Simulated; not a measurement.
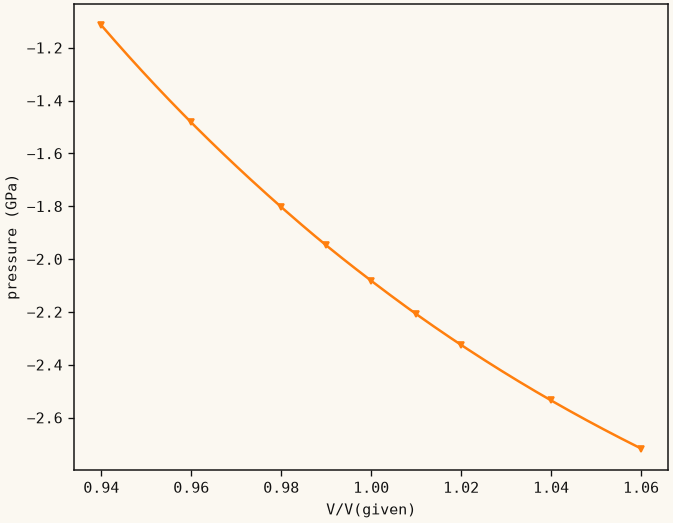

The plot gives the computed pressure against V/V(given) for KCl, space group Fm-3m (No. 225).

Cell as given: a = 4.463 Å, b = 4.463 Å, c = 4.463 Å, α = 60.00°, β = 60.00°, γ = 60.00°; 2 atoms.

Method: periodic Kohn-Sham DFT of a crystal at fixed atoms, scaled to the stated factor times the given cell; pressure positive in compression. Level: LDA.

method frozen-core PAW; relativity scalar; k mesh 7×7×7; occupations Fermi–Dirac; smearing width 0.03 eV; wave cutoff 420 eV; PAW set soft_2.

V(given) is 31.44 Å³/atom.

How does the pressure vary with V/V(given)?

Answer. It falls from −1.115 GPa at V/V(given) 0.94 to −2.717 GPa at 1.06.

Note: PAW files made with PBE; the volumes run don't bracket the minimum of the energy, so any equilibrium value is extrapolated.

Run times: 9 timed runs behind this (inputs of 2 atoms) took 2.3 to 9.3 s of wall time each (median 2.5 s), on one thread of Arm Neoverse V1. The hosts were shared, so the times are rough. The program was a development build.
